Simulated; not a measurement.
**Pt: geometry relaxation (part 1 of 2)**

- system: Pt (slab, 4 atoms in the cell)
- method: DFT PBEsol, scalar-relativistic, plane waves, PAW, no spin polarisation

The structure derives from an entry of the Crystallography Open Database. The input holds or restrains some coordinates. It belongs to a series of runs on one base structure; here: clean slab, lower half held. Figures and captions count atoms from 1; the log counts them from 0 in places.

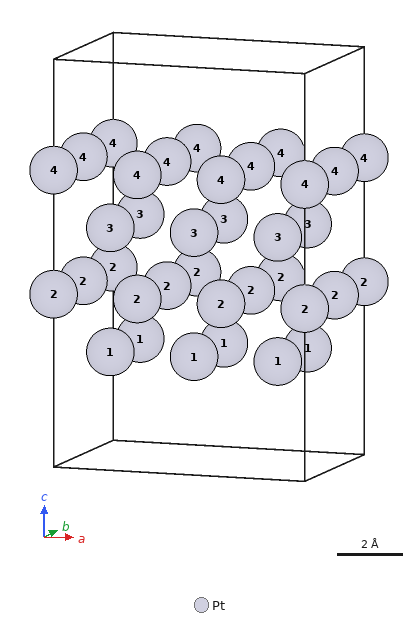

Figure 1. The structure as given in the input (spheres-only view of the 3 × 2 repeat of the cell, with the vacuum cut short, seen slightly off an axis; atoms are numbered from 1 in the order of the input). An atom can appear more than once, as a periodic image.

## Input
```yaml
crystal:
  lattice:
    - [2.7704872837, 0.0, 0.0]
    - [0.0, 2.7704872837, 0.0]
    - [0.0, 0.0, 22.8770910366]
  atoms:
    - { symbol: Pt, position: [0.5, 0.5, 0.3715507355] }
    - { symbol: Pt, position: [0.0, 0.0, 0.4571835785] }
    - { symbol: Pt, position: [0.5, 0.5, 0.5428164215] }
    - { symbol: Pt, position: [0.0, 0.0, 0.6284492645] }
basis:
  ecutwfc: 420
kpoints:
  mp_grid: { grid: [10, 10, 1] }
hamiltonian:
  xc: pbesol
scf:
  occupations: { method: gaussian, width: 0.1 }
output:
  forces: true
  eigenvalues: true
  write_density: true
  write_potential: true
  elf: true
  volumetric_format: npy
relax:
  adjacent_minimum: "off"
  f_tol: 0.03
  max_steps: 70
  constraints: [{ sites: [0, 1] }]
efield:
  axis: 3
  dipole_correction: true
  ramp_width: 0.04
```

Hardware: 2 threads of Intel Xeon (Granite Rapids), 32 GiB of memory available, shared host.

Run as:
```bash
dft run input.yaml --threads 2 --pin off --max-ram 5120MiB --backend cpu --events-out ev --progress --plain --runs-dir out
```

## What the program printed
```
Engine: dft, x86_64-unknown-linux-gnu
Pseudopotentials: kind: paw
Pseudopotential: Pt, paw, valence charge 18, recommended cutoff 420 eV (normal), Pt.paw
Functional definition: PBEsol
  exchange = pbesol_x
  correlation = pbesol_c
Crystal: 4 atoms, lattice volume = 175.595 Å³
Basis set: ecut = 420 eV, 3489 PW (Γ), exchange–correlation on 40×40×320 points (8 copies of the dense FFT grid, shifted against one another)
Bands: 44, of which v1, the nominal top of the filled ones, is band 36 counted from 1 (35 counted from 0)
Symmetry: 8 space group operations
k-points: 21 of 100
Non-local potential: Pt, projectors of the file, l = 0: 3, l = 1: 2, l = 2: 2, l = 3: 1
PAW form: soft (Blöchl's): semilocal exchange-correlation on the pseudo side does not see the compensation charge
PAW frozen core: Pt, regenerated for the run's functional, and the local potential with it (the file was generated under x = pbe(κ = 0.804, μ = 0.2195149727645171), c = pbe(β = 0.06672455060314922))
PAW one-centre angular grid: Pt, 590 points (default); XC on 64 Gauss nodes
Initial density: superposition of atomic densities (neutral atoms: chi_scale 0, normalization atom), corrected by the library's trained network
Initial wavefunctions: pseudopotential atomic-orbital guess
Functional: x = pbesol(κ = 0.804, μ = 0.12345679012345678), c = pbesol(β = 0.046)
SCF iter   1: F=—  HF=-49533.167332 eV  |F-HF|=—  |Δ(HF+E_count)|=         —  Δρ=8.74e-3  dr2=6.18e-1  ethr=1.77e-3  p=0.000 e·Å  D=5.77e-14 V/Å  ΔV_dip=-0.00 eV  dr2_dipole=9.62e-7  V_vac-E_F(+/−)=5.27/5.27 eV  ⟨swp⟩=8.8  Hψ=4250  notcnv=0  defer=4
efield: sawtooth ramp at fractional position 0.9800 (placed from the atoms, in the widest stretch of the axis that holds none; the zero of the levels goes with the place), width 0.0400; the density the first Hamiltonian is built on has a dipole p = 0.000 e·Å; the dipole correction subtracts the counter field D = 5.77e-14 V/Å, which shifts the + side's vacuum level by -0.00 eV against the − side's; the planar-averaged density in the ramp window peaks in size at 5.2e-6 e/Å³
preconditioner: auto → LDOS  [metal: Δε(μ)=0.005 eV  Ē_g=7.482 eV  σ=0.100 eV  W_gap=0.03  n_scr=36 (ndim 8)  ℏωp=17.7 eV  f_vac=0.591  D(μ)=7.61/eV (n_scr^D=64)  β→1.0]
SCF iter   2: F=—  HF=-49533.142295 eV  |F-HF|=—  |Δ(HF+E_count)|=   2.50e-2  Δρ=5.80e-3  dr2=8.65e-2  ethr=8.58e-4  p=-0.000 e·Å  D=-2.36e-5 V/Å  ΔV_dip=0.00 eV  dr2_dipole=9.80e-7  V_vac-E_F(+/−)=5.81/5.81 eV  ⟨swp⟩=3.0  Hψ=1505  notcnv=0  defer=39
SCF iter   3: F=—  HF=-49533.138117 eV  |F-HF|=—  |Δ(HF+E_count)|=   4.18e-3  Δρ=2.52e-3  dr2=8.20e-2  ethr=1.20e-4  p=0.000 e·Å  D=2.38e-6 V/Å  ΔV_dip=-0.00 eV  dr2_dipole=5.73e-10  V_vac-E_F(+/−)=5.63/5.63 eV  ⟨swp⟩=2.2  Hψ=1500  notcnv=0  defer=39
SCF iter   4: F=—  HF=-49533.132089 eV  |F-HF|=—  |Δ(HF+E_count)|=   6.03e-3  Δρ=9.29e-4  dr2=1.83e-3  ethr=1.14e-4  p=0.000 e·Å  D=3.52e-6 V/Å  ΔV_dip=-0.00 eV  dr2_dipole=1.50e-8  V_vac-E_F(+/−)=5.78/5.78 eV  ⟨swp⟩=2.0  Hψ=1110  notcnv=0  defer=39
SCF iter   5: F=—  HF=-49533.132100 eV  |F-HF|=—  |Δ(HF+E_count)|=   1.15e-5  Δρ=3.44e-4  dr2=3.59e-4  ethr=2.55e-6  p=0.000 e·Å  D=1.54e-6 V/Å  ΔV_dip=-0.00 eV  dr2_dipole=3.56e-9  V_vac-E_F(+/−)=5.77/5.77 eV  ⟨swp⟩=3.0  Hψ=1560  notcnv=0  defer=39
SCF iter   6: F=—  HF=-49533.132163 eV  |F-HF|=—  |Δ(HF+E_count)|=   6.25e-5  Δρ=7.47e-5  dr2=2.47e-5  ethr=4.99e-7  p=0.000 e·Å  D=5.30e-7 V/Å  ΔV_dip=-0.00 eV  dr2_dipole=5.52e-10  V_vac-E_F(+/−)=5.77/5.77 eV  ⟨swp⟩=2.1  Hψ=1318  notcnv=0  defer=39
SCF iter   7: F=-49533.132170 eV  HF=-49533.132166 eV  |F-HF|=3.33e-6  |Δ(HF+E_count)|=   3.53e-6  Δρ=3.05e-5  dr2=6.48e-7  ethr=3.12e-8  p=0.000 e·Å  D=5.04e-7 V/Å  ΔV_dip=-0.00 eV  dr2_dipole=2.66e-10  V_vac-E_F(+/−)=5.77/5.77 eV  ⟨swp⟩=20.7  Hψ=9379  notcnv=0
SCF 1 converged in 7 iterations: F = -49533.132170 eV  dr2 = 6.48e-7
  greatest PAW one-centre occupation: 1.000 electrons in one spin orbital (limit 2), on the Pt atom at site 2 (counted from 0), in its partial waves of l = 0
relax step   1: F+E_penalty+E_count = -49533.13216970 eV  Δ(F+E_penalty+E_count) = +0.000e0 eV  max|allowed force component| = 4.372e-1 eV/Å  Δτ_max = 0.0000 Å  (7 SCF iters, dr2 threshold 2.25e-5 eV, accepted)
Initial density: handed on by an earlier stage of this run
Initial wavefunctions: those handed on with the density
iter 1 solved again at ethr=2.78e-3 eV; its pass at ethr=3.10e-3 eV (dr2=2.00e0 eV) is discarded
SCF iter   1: F=—  HF=-49533.177831 eV  |F-HF|=—  |Δ(HF+E_count)|=         —  Δρ=1.40e-2  dr2=1.92e0  ethr=2.78e-3  p=-0.000 e·Å  D=-8.07e-7 V/Å  ΔV_dip=0.00 eV  dr2_dipole=5.67e-1  V_vac-E_F(+/−)=5.68/5.68 eV  ⟨swp⟩=1.1  Hψ=3449  notcnv=0  defer=28
efield: sawtooth ramp at fractional position 0.9800 (handed on by an earlier solve), width 0.0400; the density the first Hamiltonian is built on has a dipole p = -0.000 e·Å; the dipole correction subtracts the counter field D = -8.07e-7 V/Å, which shifts the + side's vacuum level by +0.00 eV against the − side's; the planar-averaged density in the ramp window peaks in size at 3.9e-6 e/Å³
preconditioner: auto → LDOS  [metal: Δε(μ)=0.021 eV  Ē_g=7.753 eV  σ=0.100 eV  W_gap=0.12  n_scr=36 (ndim 8)  ℏωp=17.7 eV  f_vac=0.598  D(μ)=5.80/eV (n_scr^D=44)  β→1.0]
SCF iter   2: F=—  HF=-49533.152396 eV  |F-HF|=—  |Δ(HF+E_count)|=   2.54e-2  Δρ=5.69e-3  dr2=1.68e-1  ethr=2.67e-3  p=-0.011 e·Å  D=-1.13e-2 V/Å  ΔV_dip=0.26 eV  dr2_dipole=1.81e-3  V_vac-E_F(+/−)=6.01/5.75 eV  ⟨swp⟩=2.0  Hψ=1097  notcnv=0  defer=28
SCF iter   3: F=—  HF=-49533.132942 eV  |F-HF|=—  |Δ(HF+E_count)|=   1.95e-2  Δρ=3.15e-3  dr2=3.30e-2  ethr=2.34e-4  p=0.007 e·Å  D=7.39e-3 V/Å  ΔV_dip=-0.17 eV  dr2_dipole=7.54e-4  V_vac-E_F(+/−)=5.59/5.76 eV  ⟨swp⟩=2.8  Hψ=1686  notcnv=0  defer=34
SCF iter   4: F=—  HF=-49533.126495 eV  |F-HF|=—  |Δ(HF+E_count)|=   6.45e-3  Δρ=8.01e-4  dr2=3.31e-3  ethr=4.58e-5  p=0.001 e·Å  D=1.32e-3 V/Å  ΔV_dip=-0.03 eV  dr2_dipole=4.61e-5  V_vac-E_F(+/−)=5.72/5.75 eV  ⟨swp⟩=2.1  Hψ=1390  notcnv=0  defer=35
SCF iter   5: F=—  HF=-49533.126442 eV  |F-HF|=—  |Δ(HF+E_count)|=   5.31e-5  Δρ=4.46e-4  dr2=1.32e-3  ethr=4.59e-6  p=0.001 e·Å  D=1.05e-3 V/Å  ΔV_dip=-0.02 eV  dr2_dipole=1.07e-5  V_vac-E_F(+/−)=5.72/5.75 eV  ⟨swp⟩=2.1  Hψ=1302  notcnv=0  defer=40
SCF iter   6: F=—  HF=-49533.126409 eV  |F-HF|=—  |Δ(HF+E_count)|=   3.29e-5  Δρ=1.42e-4  dr2=8.89e-5  ethr=1.83e-6  p=0.001 e·Å  D=1.10e-3 V/Å  ΔV_dip=-0.03 eV  dr2_dipole=8.76e-7  V_vac-E_F(+/−)=5.72/5.74 eV  ⟨swp⟩=1.7  Hψ=999  notcnv=0  defer=40
SCF iter   7: F=—  HF=-49533.126410 eV  |F-HF|=—  |Δ(HF+E_count)|=   1.64e-6  Δρ=5.89e-5  dr2=1.21e-5  ethr=1.23e-7  p=0.001 e·Å  D=1.16e-3 V/Å  ΔV_dip=-0.03 eV  dr2_dipole=1.34e-7  V_vac-E_F(+/−)=5.72/5.74 eV  ⟨swp⟩=2.0  Hψ=1269  notcnv=0  defer=40
SCF iter   8: F=-49533.126416 eV  HF=-49533.126417 eV  |F-HF|=9.14e-7  |Δ(HF+E_count)|=   6.95e-6  Δρ=2.45e-5  dr2=1.91e-6  ethr=1.66e-8  p=0.001 e·Å  D=1.09e-3 V/Å  ΔV_dip=-0.02 eV  dr2_dipole=1.19e-8  V_vac-E_F(+/−)=5.72/5.74 eV  ⟨swp⟩=21.1  Hψ=8914  notcnv=0
SCF 2 converged in 8 iterations: F = -49533.126416 eV  dr2 = 1.91e-6
relax step   2: F+E_penalty+E_count = -49533.12641628 eV  Δ(F+E_penalty+E_count) = +5.753e-3 eV  max|allowed force component| = 5.859e-1 eV/Å  Δτ_max = 0.1765 Å  (8 SCF iters, dr2 threshold 1.19e-5 eV, rejected (line search))
iter 1 solved again at ethr=3.96e-4 eV; its pass at ethr=3.10e-3 eV (dr2=2.85e-1 eV) is discarded
SCF iter   1: F=—  HF=-49533.158880 eV  |F-HF|=—  |Δ(HF+E_count)|=         —  Δρ=6.26e-3  dr2=3.19e-1  ethr=3.96e-4  p=0.001 e·Å  D=1.09e-3 V/Å  ΔV_dip=-0.02 eV  dr2_dipole=9.44e-2  V_vac-E_F(+/−)=5.75/5.78 eV  ⟨swp⟩=1.4  Hψ=3237  notcnv=0  defer=39
efield: sawtooth ramp at fractional position 0.9800 (handed on by an earlier solve), width 0.0400; the density the first Hamiltonian is built on has a dipole p = 0.001 e·Å; the dipole correction subtracts the counter field D = 1.09e-3 V/Å, which shifts the + side's vacuum level by -0.02 eV against the − side's; the planar-averaged density in the ramp window peaks in size at 1.7e-6 e/Å³
eigensolver tolerance schedule calibrated: the retry pair's looser diagonalisation under-reported the residual by θ = 0.11 (0.12/decade); ethr = c·dr2/N_el runs at the constant in force after the calibration composes with the one it found (an armed cap, an earlier calibration), c = 6.9e-2
preconditioner: auto → LDOS  [metal: Δε(μ)=0.017 eV  Ē_g=7.681 eV  σ=0.100 eV  W_gap=0.10  n_scr=36 (ndim 8)  ℏωp=17.7 eV  f_vac=0.595  D(μ)=7.24/eV (n_scr^D=62)  β→1.0]
SCF iter   2: F=—  HF=-49533.153247 eV  |F-HF|=—  |Δ(HF+E_count)|=   5.63e-3  Δρ=2.51e-3  dr2=3.46e-2  ethr=3.06e-4  p=0.006 e·Å  D=5.77e-3 V/Å  ΔV_dip=-0.13 eV  dr2_dipole=2.97e-3  V_vac-E_F(+/−)=5.63/5.76 eV  ⟨swp⟩=2.1  Hψ=1364  notcnv=0  defer=39
SCF iter   3: F=—  HF=-49533.150350 eV  |F-HF|=—  |Δ(HF+E_count)|=   2.90e-3  Δρ=1.71e-3  dr2=1.21e-2  ethr=3.31e-5  p=-0.003 e·Å  D=-3.25e-3 V/Å  ΔV_dip=0.07 eV  dr2_dipole=3.89e-4  V_vac-E_F(+/−)=5.83/5.75 eV  ⟨swp⟩=2.7  Hψ=1665  notcnv=0  defer=39
SCF iter   4: F=—  HF=-49533.148251 eV  |F-HF|=—  |Δ(HF+E_count)|=   2.10e-3  Δρ=6.67e-4  dr2=1.23e-3  ethr=1.16e-5  p=-0.001 e·Å  D=-8.50e-4 V/Å  ΔV_dip=0.02 eV  dr2_dipole=6.97e-5  V_vac-E_F(+/−)=5.77/5.76 eV  ⟨swp⟩=2.1  Hψ=1323  notcnv=0  defer=39
SCF iter   5: F=—  HF=-49533.147979 eV  |F-HF|=—  |Δ(HF+E_count)|=   2.73e-4  Δρ=2.40e-4  dr2=2.08e-4  ethr=1.18e-6  p=0.000 e·Å  D=1.95e-4 V/Å  ΔV_dip=-0.00 eV  dr2_dipole=6.62e-7  V_vac-E_F(+/−)=5.75/5.76 eV  ⟨swp⟩=2.1  Hψ=1402  notcnv=0  defer=39
SCF iter   6: F=—  HF=-49533.147957 eV  |F-HF|=—  |Δ(HF+E_count)|=   2.16e-5  Δρ=9.50e-5  dr2=3.12e-5  ethr=2.00e-7  p=0.001 e·Å  D=5.84e-4 V/Å  ΔV_dip=-0.01 eV  dr2_dipole=1.04e-7  V_vac-E_F(+/−)=5.74/5.76 eV  ⟨swp⟩=2.0  Hψ=1385  notcnv=0  defer=39
SCF iter   7: F=—  HF=-49533.147955 eV  |F-HF|=—  |Δ(HF+E_count)|=   1.74e-6  Δρ=2.81e-5  dr2=5.99e-6  ethr=2.99e-8  p=0.001 e·Å  D=6.18e-4 V/Å  ΔV_dip=-0.01 eV  dr2_dipole=1.20e-8  V_vac-E_F(+/−)=5.74/5.76 eV  ⟨swp⟩=2.4  Hψ=1607  notcnv=0  defer=39
SCF iter   8: F=—  HF=-49533.147956 eV  |F-HF|=—  |Δ(HF+E_count)|=   6.89e-7  Δρ=9.93e-6  dr2=4.65e-7  ethr=5.74e-9  p=0.001 e·Å  D=6.30e-4 V/Å  ΔV_dip=-0.01 eV  dr2_dipole=3.08e-8  V_vac-E_F(+/−)=5.74/5.76 eV  ⟨swp⟩=1.6  Hψ=1052  notcnv=0  defer=39
SCF iter   9: F=—  HF=-49533.147956 eV  |F-HF|=—  |Δ(HF+E_count)|=   3.03e-7  Δρ=4.88e-6  dr2=1.13e-7  ethr=9.57e-11  p=0.001 e·Å  D=6.12e-4 V/Å  ΔV_dip=-0.01 eV  dr2_dipole=1.69e-11  V_vac-E_F(+/−)=5.74/5.76 eV  ⟨swp⟩=19.1  Hψ=7877  notcnv=0
iter 10 did not close the SCF: its close was put off until two iterations running show no level that it waits for move by more than its bar (scf_convergence_deferred on its scf_iter line)
SCF iter  10: F=-49533.147956 eV  HF=-49533.147956 eV  |F-HF|=2.98e-8  |Δ(HF+E_count)|=   6.63e-8  Δρ=2.35e-6  dr2=2.34e-8  ethr=9.57e-11  p=0.001 e·Å  D=6.06e-4 V/Å  ΔV_dip=-0.01 eV  dr2_dipole=4.85e-10  V_vac-E_F(+/−)=5.74/5.76 eV  ⟨swp⟩=12.0  Hψ=6538  notcnv=0
SCF iter  11: F=-49533.147956 eV  HF=-49533.147956 eV  |F-HF|=1.57e-8  |Δ(HF+E_count)|=   3.23e-8  Δρ=8.47e-7  dr2=2.96e-9  ethr=2.24e-11  p=0.001 e·Å  D=6.06e-4 V/Å  ΔV_dip=-0.01 eV  dr2_dipole=2.35e-12  V_vac-E_F(+/−)=5.74/5.76 eV  ⟨swp⟩=9.0  Hψ=6257  notcnv=0
SCF 3 converged in 11 iterations: F = -49533.147956 eV  dr2 = 2.96e-9
relax step   3: F+E_penalty+E_count = -49533.14795634 eV  Δ(F+E_penalty+E_count) = -1.579e-2 eV  max|allowed force component| = 5.773e-2 eV/Å  Δτ_max = 0.0860 Å  (11 SCF iters, accepted)
```
